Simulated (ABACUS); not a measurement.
Single-point calculation at one volume of an equation of state of TiAl (part 2 of 2)

TiAl (P4/mmm, 2 atoms in the cell); Kohn-Sham DFT of a periodic cell, PBE, PseudoDojo NC SR 0.4.1 PBE standard, no spin polarisation (ABACUS 3.10.1); cutoff 1142.88 eV, 9×9×7 k-mesh, fermi-dirac of 0.05 eV. The structure derives from an entry of the Crystallography Open Database. It belongs to a series of runs on one base structure; here: volume scaled by 1.0.

Geometry of the input (Å; fractional positions):
```
2.8373  0.0000  0.0000
0.0000  2.8373  0.0000
0.0000  0.0000  4.0591
Ti 0.0000  0.0000  0.0000
Al 0.5000  0.5000  0.5000
```

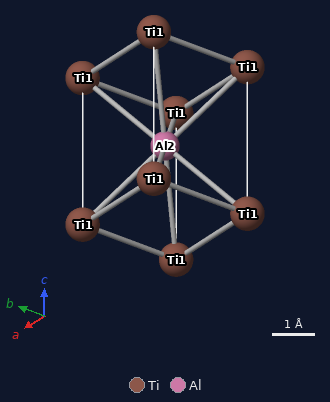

Figure 1. The structure (ball-and-stick view of the cell of the calculation, seen at an oblique angle; atoms are numbered from 1 in the order of the input).

**What the program printed, continued**
```
 PW ALGORITHM --------------- ION=   1  ELEC=   1--------------------------------
 Notice: Threshold on eigenvalues was too large.
 hsover_error=0.15 > DRHO=0.0383418
 Origin diag ethr = 0.01
 New diag ethr = 0.000255612

 Density error is 0.0389602756828
                          Error Threshold = 0.00025561183981
----------------------------------------------------------
     Energy           Rydberg                 eV
----------------------------------------------------------
 E_KohnSham     -123.3987886063      -1678.9266513426
 E_Harris       -124.2535482190      -1690.5562524966
 E_Fermi        0.8161458630         11.1042341364
----------------------------------------------------------

 PW ALGORITHM --------------- ION=   1  ELEC=   2--------------------------------

 Density error is 0.0112068384028
                          Error Threshold = 0.000259735171218
----------------------------------------------------------
     Energy           Rydberg                 eV
----------------------------------------------------------
 E_KohnSham     -123.4014478511      -1678.9628322252
 E_Harris       -122.4168200857      -1665.5662842068
 E_Fermi        0.7886111282         10.7296048499
----------------------------------------------------------

 PW ALGORITHM --------------- ION=   1  ELEC=   3--------------------------------

 Density error is 0.00901926819298
                          Error Threshold = 7.47122560189e-05
----------------------------------------------------------
     Energy           Rydberg                 eV
----------------------------------------------------------
 E_KohnSham     -123.4042055762      -1679.0003530001
 E_Harris       -124.3104991188      -1691.3311092390
 E_Fermi        0.8129633590         11.0609339474
----------------------------------------------------------

 PW ALGORITHM --------------- ION=   1  ELEC=   4--------------------------------

 Density error is 6.58136222362e-05
                          Error Threshold = 6.01284546199e-05
----------------------------------------------------------
     Energy           Rydberg                 eV
----------------------------------------------------------
 E_KohnSham     -123.4056193752      -1679.0195887224
 E_Harris       -123.3935112916      -1678.8548497933
 E_Fermi        0.8005018513         10.8913864372
----------------------------------------------------------

 PW ALGORITHM --------------- ION=   1  ELEC=   5--------------------------------

 Density error is 6.54425430749e-06
                          Error Threshold = 4.38757481575e-07
----------------------------------------------------------
     Energy           Rydberg                 eV
----------------------------------------------------------
 E_KohnSham     -123.4056408019      -1679.0198802466
 E_Harris       -123.3824158519      -1678.7038885915
 E_Fermi        0.8004064999         10.8900891145
----------------------------------------------------------

 PW ALGORITHM --------------- ION=   1  ELEC=   6--------------------------------

 Density error is 7.74995771346e-08
                          Error Threshold = 4.36283620499e-08
----------------------------------------------------------
     Energy           Rydberg                 eV
----------------------------------------------------------
 E_KohnSham     -123.4056421381      -1679.0198984277
 E_Harris       -123.4081457787      -1679.0539622043
 E_Fermi        0.8007671562         10.8949960952
----------------------------------------------------------

 PW ALGORITHM --------------- ION=   1  ELEC=   7--------------------------------

 Density error is 2.29840715807e-09
                          Error Threshold = 5.16663847564e-10
----------------------------------------------------------
     Energy           Rydberg                 eV
----------------------------------------------------------
 E_KohnSham     -123.4056421689      -1679.0198988463
 E_KS(sigma->0) -123.4050254880      -1679.0115084726
 E_Harris       -123.4059307255      -1679.0238248605
 E_band         -12.2223021296       -166.2929516398
 E_one_elec     -57.6749421470       -784.7078450194
 E_Hartree      33.5926457546        457.0513931580
 E_xc           -19.6804211735       -267.7658669994
 E_Ewald        -79.6416912413       -1083.5807992381
 E_entropy(-TS) -0.0012333618        -0.0167807475
 E_descf        0.0000000000         0.0000000000
 E_exx          0.0000000000         0.0000000000
 E_Fermi        0.8007334600         10.8945376352
----------------------------------------------------------

 charge density convergence is achieved
 final etot is -1679.0198988 eV
 EFERMI = 10.894537635 eV

 STATE ENERGY(eV) AND OCCUPATIONS    NSPIN == 1
 1/15 kpoint (Cartesian) = 0.0000 0.0000 0.0000 (2871 pws)
       1       -45.7412     0.00352734
       2       -22.1386     0.00352734
       3       -21.7177     0.00352734
       4       -21.7177     0.00352734
       5        1.88525     0.00352734
       6        9.06070     0.00352734
       7        10.0642     0.00352734
       8        10.5870     0.00351984
       9        13.0216    1.18104e-21
      10        13.0216    1.18104e-21
      11        14.1420    2.18894e-31
      12        17.0878    5.66424e-57

 2/15 kpoint (Cartesian) = 0.039161 0.0000 0.0000 (2859 pws)
       1       -45.7348      0.0141093
       2       -22.1322      0.0141093
       3       -21.7722      0.0141093
       4       -21.7130      0.0141093
       5        2.12537      0.0141093
       6        9.24907      0.0141093
       7        10.1423      0.0141093
       8        10.3768      0.0141089
       9        13.0609    2.15009e-21
      10        13.2928    2.08279e-23
      11        13.9151    8.19264e-29
      12        16.8177    5.02669e-54

 3/15 kpoint (Cartesian) = 0.078322 0.0000 0.0000 (2862 pws)
       1       -45.7186      0.0141093
       2       -22.1160      0.0141093
       3       -21.9086      0.0141093
       4       -21.7012      0.0141093
       5        2.83090      0.0141093
       6        9.67918      0.0141093
       7        9.93293      0.0141093
       8        10.1349      0.0141093
       9        13.1625    2.82154e-22
      10        13.4122    1.91159e-24
      11        13.9716    2.64554e-29
      12        14.7892    2.09326e-36

 4/15 kpoint (Cartesian) = 0.11748 0.0000 0.0000 (2860 pws)
       1       -45.7000      0.0141093
       2       -22.0974      0.0141093
       3       -22.0610      0.0141093
       4       -21.6877      0.0141093
       5        3.96392      0.0141093
       6        9.02679      0.0141093
       7        9.51073      0.0141093
       8        10.2818      0.0141093
       9        12.9236    3.35125e-20
      10        13.2814    2.61469e-23
      11        14.3048    3.37562e-32
      12        14.8974    2.40365e-37

 5/15 kpoint (Cartesian) = 0.15664 0.0000 0.0000 (2872 pws)
       1       -45.6879      0.0141093
       2       -22.1589      0.0141093
       3       -22.0853      0.0141093
       4       -21.6789      0.0141093
       5        5.46930      0.0141093
       6        7.25204      0.0141093
       7        9.26341      0.0141093
       8        10.6053      0.0140661
       9        12.6375    1.02324e-17
      10        13.3612    5.30506e-24
      11        14.9690    5.73945e-38
      12        15.8333    1.78511e-45

 6/15 kpoint (Cartesian) = 0.039161 0.039161 0.0000 (2867 pws)
       1       -45.7285      0.0141093
       2       -22.1259      0.0141093
       3       -21.7701      0.0141093
       4       -21.7643      0.0141093
       5        2.36289      0.0141093
       6        9.42619      0.0141093
       7        10.2400      0.0141093
       8        10.2715      0.0141093
       9        12.7117    2.32339e-18
      10        13.6511    1.60866e-26
      11        13.8561    2.66664e-28
      12        17.0512    4.71494e-56

[... levels at 9 further k points ...]

------------------------------------------------------------------------------------------
 TOTAL-FORCE (eV/Angstrom)
------------------------------------------------------------------------------------------
                       Ti1         0.0000000000         0.0000000000         0.0000000000
                       Al1         0.0000000000         0.0000000000         0.0000000000
------------------------------------------------------------------------------------------

----------------------------------------------------------------
 TOTAL-STRESS (KBAR)
----------------------------------------------------------------
       -10.6569886205         0.0000000000         0.0000000000
         0.0000000000       -10.6569886205         0.0000000000
         0.0000000000         0.0000000000        -1.6736308041
----------------------------------------------------------------
 TOTAL-PRESSURE: -7.662536 KBAR

 --------------------------------------------
 !FINAL_ETOT_IS -1679.0198988463380374 eV
 --------------------------------------------
```

**Standard output**
```
ABACUS v3.10.1

               Atomic-orbital Based Ab-initio Computation at UStc

%%%%%%%%%%%%%%%%%%%%%%%%%%%%%%%%%%%%%%%%%%%%%%%%%%%%%%%%%%%%%%%%%%%%%%%%%%%%%%%%%%%%%%%%%%%%%%%%%%%%%%%%%
 Warning: the number of valence electrons in pseudopotential > 4 for Ti: [Ar] 3d2 4s2
 Pseudopotentials with additional electrons can yield (more) accurate outcomes, but may be less efficient.
 If you're confident that your chosen pseudopotential is appropriate, you can safely ignore this warning.
%%%%%%%%%%%%%%%%%%%%%%%%%%%%%%%%%%%%%%%%%%%%%%%%%%%%%%%%%%%%%%%%%%%%%%%%%%%%%%%%%%%%%%%%%%%%%%%%%%%%%%%%%

 UNIFORM GRID DIM        : 32 * 32 * 45
 UNIFORM GRID DIM(BIG)   : 32 * 32 * 45
 ---------------------------------------------------------
 Self-consistent calculations for electrons
 ---------------------------------------------------------
 SPIN    KPOINTS         PROCESSORS  THREADS
 1       60              4           4
 ---------------------------------------------------------
 Use plane wave basis
 ---------------------------------------------------------
 ELEMENT NATOM       XC
 Ti      1
 Al      1
 ---------------------------------------------------------
 Initial plane wave basis and FFT box
 ---------------------------------------------------------
 -------------------------------------------
 SELF-CONSISTENT :
 -------------------------------------------
 START CHARGE      : atomic
 ITER       ETOT/eV          EDIFF/eV         DRHO
 DA1     -1.67892665e+03   0.00000000e+00   3.8960e-02
 DA2     -1.67896283e+03  -3.61808826e-02   1.1207e-02
 DA3     -1.67900035e+03  -3.75207749e-02   9.0193e-03
 DA4     -1.67901959e+03  -1.92357223e-02   6.5814e-05
 DA5     -1.67901988e+03  -2.91524265e-04   6.5443e-06
 DA6     -1.67901990e+03  -1.81810346e-05   7.7500e-08
 DA7     -1.67901990e+03  -4.18663325e-07   2.2984e-09
----------------------------------------------------------------
 TOTAL-STRESS (KBAR)
----------------------------------------------------------------
       -10.6569886205         0.0000000000         0.0000000000
         0.0000000000       -10.6569886205         0.0000000000
         0.0000000000         0.0000000000        -1.6736308041
----------------------------------------------------------------
 TOTAL-PRESSURE: -7.662536 KBAR
```

**Summary**

| quantity | value |
| --- | --- |
| outcome | converged |
| space group (tolerance 0.01 Å) | P4/mmm (123) |
| electrons treated | 15 |
| free energy | −1679.0199 eV |
| Fermi energy | 10.895 eV |
| gap on the k-point mesh | none (metallic) |
| pressure | −0.77 GPa |
| largest force (length of the vector) | under 0.001 eV/Å |

Hardware used: 4 MPI ranks of AMD EPYC 7B13 (Zen 3). The host was shared with other jobs.
